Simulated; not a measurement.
System: TiAl₃, space group I4/mmm (No. 139).

Starting cell:
```cif
data_structure
_symmetry_space_group_name_H-M 'P 1'
_symmetry_Int_Tables_number 1
_cell_length_a 5.0642
_cell_length_b 5.0642
_cell_length_c 5.0642
_cell_angle_alpha 135.636
_cell_angle_beta 135.636
_cell_angle_gamma 64.544
_cell_volume 62.61
loop_
_atom_site_label
_atom_site_type_symbol
_atom_site_fract_x
_atom_site_fract_y
_atom_site_fract_z
_atom_site_occupancy
Ti1 Ti 0.00000 0.00000 0.00000 1
Al1 Al 0.50000 0.50000 0.00000 1
Al2 Al 0.75000 0.25000 0.50000 1
Al3 Al 0.25000 0.75000 0.50000 1
```

How it was computed, with an electronic-structure code: third-order Birch-Murnaghan fit to density functional energies at scaled volumes of the given relaxed cell, shape and atoms relaxed at each volume (as far as symmetry leaves them free); energies count from the fitted minimum; plane waves with PAW datasets, Γ-centred k mesh. Level: r2SCAN, no spin polarisation.

wave cutoff 500 eV; k mesh 16×16×16; occupations Gaussian; smearing width 0.1 eV.

What does the calculation give for the energy above the minimum and pressure against volume? The volume takes the values 14.714, 15.184, 15.654, 16.123, 16.593 Å³/atom.

A third-order Birch–Murnaghan fit gives V0 = 15.65 Å³/atom, B0 = 115 GPa and B′ = 4.0. The energy above the minimum is 22.1 meV/atom at volume 14.714 Å³/atom and 18.6 meV/atom at 16.593 Å³/atom; the lowest computed point is at volume 15.654 Å³/atom (0.0 meV/atom). The pressure falls from 8.02 GPa at volume 14.714 Å³/atom to −6.00 GPa at 16.593 Å³/atom, and changes sign near 15.65 Å³/atom. The solid is metallic at every point.

```csv
volume (Å³/atom),energy above the minimum (meV/atom),pressure (GPa)
14.714,22.1,8.02
15.184,5.2,3.68
15.654,0.0,-0.04
16.123,5.0,-3.25
16.593,18.6,-6.00
```

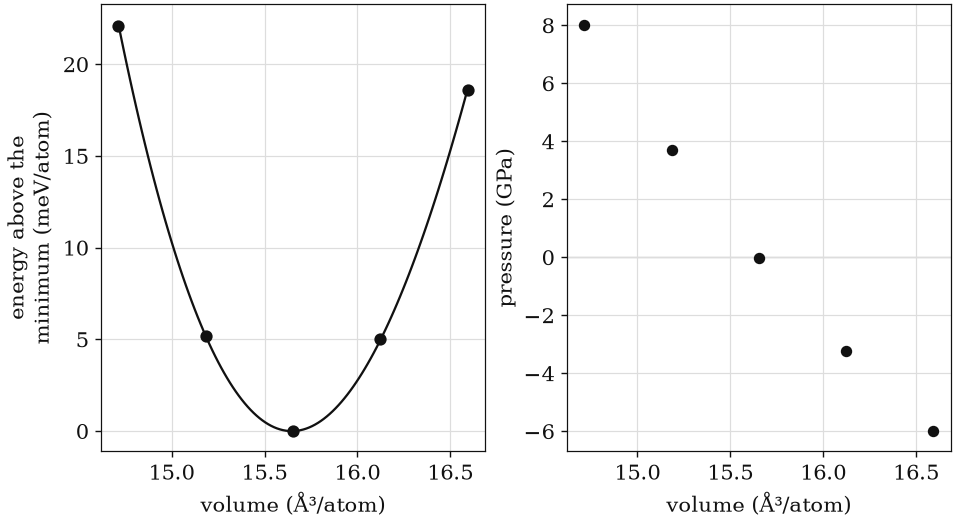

Wall times with 4 atoms in the input, where recorded: r2SCAN fixed-volume relaxation (4 runs), 1.7 to 3 min each; r2SCAN cell relaxation, 2.6 min. They ran on one thread of Arm Neoverse V1. Launch command: `dft run input.yaml --threads 1 --pin off --max-ram 2560MiB --backend cpu --events-out ev --progress --plain --runs-dir out`. The times give a sense of scale, and aren't a controlled comparison. The hosts were shared, and the program was a development build.
